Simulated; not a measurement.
## From C to B

System: C (P6₃/mmc, 4 atoms in the cell).
Method of run 1: DFT PBEsol, scalar-relativistic, plane waves, PAW, no spin polarisation.
System of run 2: B (P6₃/mmc, 4 atoms in the cell).

On run 1: The structure derives from a Materials Project entry. On run 2: The structure was made by swapping elements on the sites of another compound; it need not be a known phase. It belongs to a series of runs on one base structure; here: C -> B on all its sites. Text and figures count atoms from 1; the logs count them from 0 in places.

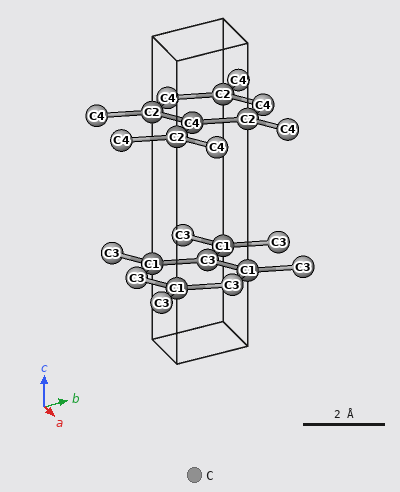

The structure as given in the input (ball-and-stick view of the cell of the calculation, seen slightly off an axis; neighbours outside the cell are drawn fainter; atoms are numbered from 1 in the order of the input).

### Input file, run 1
```yaml
crystal:
  lattice:
    - [2.4672912616, 0.0, 0.0]
    - [-1.2336456308, 2.1367369111, 0.0]
    - [0.0, 0.0, 7.803073]
  atoms:
    - { symbol: C, position: [0.0, 0.0, 0.25] }
    - { symbol: C, position: [0.0, 0.0, 0.75] }
    - { symbol: C, position: [0.33333333, 0.66666667, 0.25] }
    - { symbol: C, position: [0.66666667, 0.33333333, 0.75] }
basis:
  ecutwfc: 420
kpoints:
  mp_grid: { grid: [12, 12, 4] }
hamiltonian:
  xc: pbesol
scf:
  occupations: { method: gaussian, width: 0.1 }
output:
  forces: true
  stress: true
  eigenvalues: true
```

Command:
```bash
dft run input.yaml --threads 1 --pin off --max-ram 2560MiB --backend cpu --events-out ev --progress --plain --runs-dir out
```

Hardware: 1 thread of Intel Xeon @ 2.50GHz (Skylake/Cascade Lake), 64 GiB of memory available, shared host.

### Output, shortened to warnings, some set-up lines, iterations and results (run 1)
```
Basis set: ecut = 420 eV, 777 PW (Γ), exchange–correlation on 36×36×108 points (8 copies of the dense FFT grid, shifted against one another)
Symmetry: 24 space group operations
k-points: 57 of 576
Initial density: superposition of atomic densities (neutral atoms: chi_scale 0, normalization atom), corrected by the library's trained network
[...]
SCF iter   1: F=—  HF=-986.749503 eV  |F-HF|=—  |Δ(HF+E_count)|=         —  Δρ=4.10e-3  dr2=3.90e-3  ethr=1.77e-3  ⟨swp⟩=5.3  Hψ=3859  notcnv=0
SCF iter   2: F=—  HF=-986.749263 eV  |F-HF|=—  |Δ(HF+E_count)|=   2.40e-4  Δρ=5.16e-4  dr2=9.04e-5  ethr=2.44e-5  ⟨swp⟩=2.5  Hψ=1602  notcnv=0
SCF iter   3: F=—  HF=-986.749233 eV  |F-HF|=—  |Δ(HF+E_count)|=   2.97e-5  Δρ=1.49e-4  dr2=7.17e-6  ethr=5.65e-7  ⟨swp⟩=2.0  Hψ=1116  notcnv=0
SCF iter   4: F=—  HF=-986.749233 eV  |F-HF|=—  |Δ(HF+E_count)|=   4.87e-7  Δρ=7.71e-5  dr2=2.10e-6  ethr=4.48e-8  ⟨swp⟩=2.0  Hψ=1136  notcnv=0
SCF iter   5: F=—  HF=-986.749232 eV  |F-HF|=—  |Δ(HF+E_count)|=   4.16e-7  Δρ=2.26e-5  dr2=1.78e-7  ethr=1.31e-8  ⟨swp⟩=2.3  Hψ=1110  notcnv=0
SCF iter   6: F=-986.749232 eV  HF=-986.749232 eV  |F-HF|=4.40e-9  |Δ(HF+E_count)|=   3.37e-8  Δρ=4.40e-6  dr2=6.71e-9  ethr=6.25e-10  ⟨swp⟩=4.9  Hψ=2743  notcnv=0
SCF 1 converged in 6 iterations: F = -986.749232 eV  dr2 = 6.71e-9
SCF converged after 6 iterations
Free energy (F): -986.749232 eV
Harris-Foulkes:  -986.749232 eV  (|F-HF|=4.40e-9)
Internal energy: -986.747246 eV  (E = F + TS)
E sigma→0 (E₀):  -986.748239 eV
Entropy (-TS):   -0.001987 eV (-0.497 meV/atom)
Fermi energy:    5.334390 eV
--- Per-component energies (eV) ---
  E_band       = -60.492677
  E_kinetic    = 362.003974
  E_local      = -783.284691  (includes V_loc(G=0)·N_el)
  E_nonlocal   = 109.360847
  E_hartree    = 257.568095
  E_xc         = -189.961485
  E_vxc        = -236.050057  (∫ρ·V_xc dr)
  E_paw        = -381.802837  (= ΣΔE_a)
  E_vpaw       = -27.659132  (= ΣTr[D̂ρ^β])
  E_aug_tail   = 0.000029  (compensation charges beyond the density's cutoff)
  E_ewald      = -360.715580
  E_core_change = 0.084402  (= ΣΔE_core)
  E_smearing   = -0.001987  (= −TS)
  E_closure    = -0.000000  (closes the sum)
  Σ components = -986.749232   (vs F -986.749232, Δ=0.00e0)
--- Forces (eV/Å), atoms counted from 1 ---
  atom   1  C     -0.00000000    -0.00000000    -0.00000000
  atom   2  C      0.00000000     0.00000000     0.00000000
  atom   3  C     -0.00000000     0.00000000     0.00000000
  atom   4  C     -0.00000000    -0.00000000    -0.00000000
  max |Σ_I F_I| component: 5.18e-16 eV/Å
--- Stress (GPa, compression-positive) ---
       -3.565326      -0.000000       0.000000
       -0.000000      -3.565326      -0.000000
        0.000000      -0.000000      -0.309446
  P = ⅓ Tr σ = -2.4800 GPa (-24.800 kbar)
```

For run 2 the input was changed thus:
```diff
-    - [2.4672912616, 0.0, 0.0]
-    - [-1.2336456308, 2.1367369111, 0.0]
-    - [0.0, 0.0, 7.803073]
+    - [2.6135136944, 0.0, 0.0]
+    - [-1.3067568472, 2.2633692525, 0.0]
+    - [0.0, 0.0, 7.7520125489]
-    - { symbol: C, position: [0.0, 0.0, 0.25] }
-    - { symbol: C, position: [0.0, 0.0, 0.75] }
-    - { symbol: C, position: [0.33333333, 0.66666667, 0.25] }
-    - { symbol: C, position: [0.66666667, 0.33333333, 0.75] }
+    - { symbol: B, position: [0.0, 0.0, 0.25] }
+    - { symbol: B, position: [0.0, 0.0, 0.75] }
+    - { symbol: B, position: [0.3333333333, 0.6666666667, 0.25] }
+    - { symbol: B, position: [0.6666666667, 0.3333333333, 0.75] }
-  mp_grid: { grid: [12, 12, 4] }
+  mp_grid: { grid: [6, 6, 4] }
```

How does run 2 compare with run 1?

The total energies belong to different systems, so their difference says nothing on which is more stable or more accurate. The pressure goes from −2.48 to 45.01 GPa. The volume per atom goes from 10.28 to 11.46 Å³. The number of SCF iterations is the same. The irreducible k-points go from 57 to 21. The plane waves at Γ go from 777 to 907.

### Output, shortened to warnings, some set-up lines, iterations and results (run 2)
```
Basis set: ecut = 420 eV, 907 PW (Γ), exchange–correlation on 36×36×108 points (8 copies of the dense FFT grid, shifted against one another)
Symmetry: 24 space group operations
k-points: 21 of 144
Initial density: superposition of atomic densities (neutral atoms: chi_scale 0, normalization atom), corrected by the library's trained network
[...]
SCF iter   1: F=—  HF=-603.167741 eV  |F-HF|=—  |Δ(HF+E_count)|=         —  Δρ=7.18e-3  dr2=2.03e-2  ethr=1.77e-3  ⟨swp⟩=5.8  Hψ=1408  notcnv=0
SCF iter   2: F=—  HF=-603.163104 eV  |F-HF|=—  |Δ(HF+E_count)|=   4.64e-3  Δρ=2.58e-3  dr2=2.15e-3  ethr=1.70e-4  ⟨swp⟩=1.1  Hψ=384  notcnv=0
SCF iter   3: F=—  HF=-603.162973 eV  |F-HF|=—  |Δ(HF+E_count)|=   1.32e-4  Δρ=3.26e-4  dr2=1.64e-5  ethr=1.79e-5  ⟨swp⟩=2.7  Hψ=336  notcnv=0
SCF iter   4: F=—  HF=-603.162991 eV  |F-HF|=—  |Δ(HF+E_count)|=   1.81e-5  Δρ=2.90e-5  dr2=2.53e-7  ethr=1.37e-7  ⟨swp⟩=2.3  Hψ=322  notcnv=0
SCF iter   5: F=-603.162991 eV  HF=-603.162991 eV  |F-HF|=1.43e-8  |Δ(HF+E_count)|=   2.92e-7  Δρ=4.31e-6  dr2=6.73e-9  ethr=2.11e-9  ⟨swp⟩=2.0  Hψ=325  notcnv=0
SCF iter   6: F=-603.162991 eV  HF=-603.162991 eV  |F-HF|=5.83e-10  |Δ(HF+E_count)|=   1.59e-8  Δρ=9.19e-7  dr2=2.53e-10  ethr=5.61e-11  ⟨swp⟩=3.2  Hψ=938  notcnv=0
SCF 1 converged in 6 iterations: F = -603.162991 eV  dr2 = 2.53e-10
SCF converged after 6 iterations
Free energy (F): -603.162991 eV
Harris-Foulkes:  -603.162991 eV  (|F-HF|=5.83e-10)
Internal energy: -603.146025 eV  (E = F + TS)
E sigma→0 (E₀):  -603.154508 eV
Entropy (-TS):   -0.016966 eV (-4.241 meV/atom)
Fermi energy:    2.723679 eV
--- Per-component energies (eV) ---
  E_band       = -22.360795
  E_kinetic    = 200.495537
  E_local      = -314.947632  (includes V_loc(G=0)·N_el)
  E_nonlocal   = 59.001573
  E_hartree    = 98.474927
  E_xc         = -127.416271
  E_vxc        = -151.289832  (∫ρ·V_xc dr)
  E_paw        = -303.697110  (= ΣΔE_a)
  E_vpaw       = -12.570217  (= ΣTr[D̂ρ^β])
  E_aug_tail   = -0.000013  (compensation charges beyond the density's cutoff)
  E_ewald      = -215.115879
  E_core_change = 0.058844  (= ΣΔE_core)
  E_smearing   = -0.016966  (= −TS)
  E_closure    = -0.000000  (closes the sum)
  Σ components = -603.162991   (vs F -603.162991, Δ=0.00e0)
--- Forces (eV/Å), atoms counted from 1 ---
  atom   1  B      0.00000000    -0.00000000     0.00000000
  atom   2  B     -0.00000000     0.00000000     0.00000000
  atom   3  B     -0.00000000    -0.00000000     0.00000000
  atom   4  B      0.00000000     0.00000000     0.00000000
  max |Σ_I F_I| component: 4.63e-18 eV/Å
--- Stress (GPa, compression-positive) ---
       67.217419      -0.000000       0.000000
        0.000000      67.217419       0.000000
        0.000000       0.000000       0.580546
  P = ⅓ Tr σ = 45.0051 GPa (450.051 kbar)
```

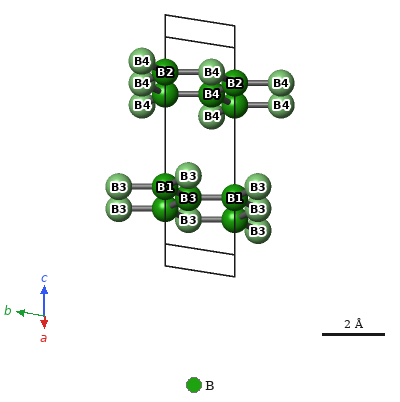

The input structure of run 2 (ball-and-stick view of the cell of the calculation, seen at an oblique angle; neighbours outside the cell are drawn fainter; atoms are numbered from 1 in the order of the input).

### The two runs side by side

```tsv
quantity	run 1	run 2
outcome	converged	converged
free energy per atom (eV)	−246.6873	−150.7907
energy per atom, smearing taken to zero (eV)	−246.6871	−150.7886
gap on the mesh (eV)	0.00	0.00
pressure (GPa)	−2.48	45.01
volume per atom (Å³)	10.28	11.46
largest force (eV/Å)	0.000	0.000
SCF iterations	6	6
irreducible k-points	57	21
plane waves at Γ	777	907
wall time (shared host)	1.5 s	0.77 s
```
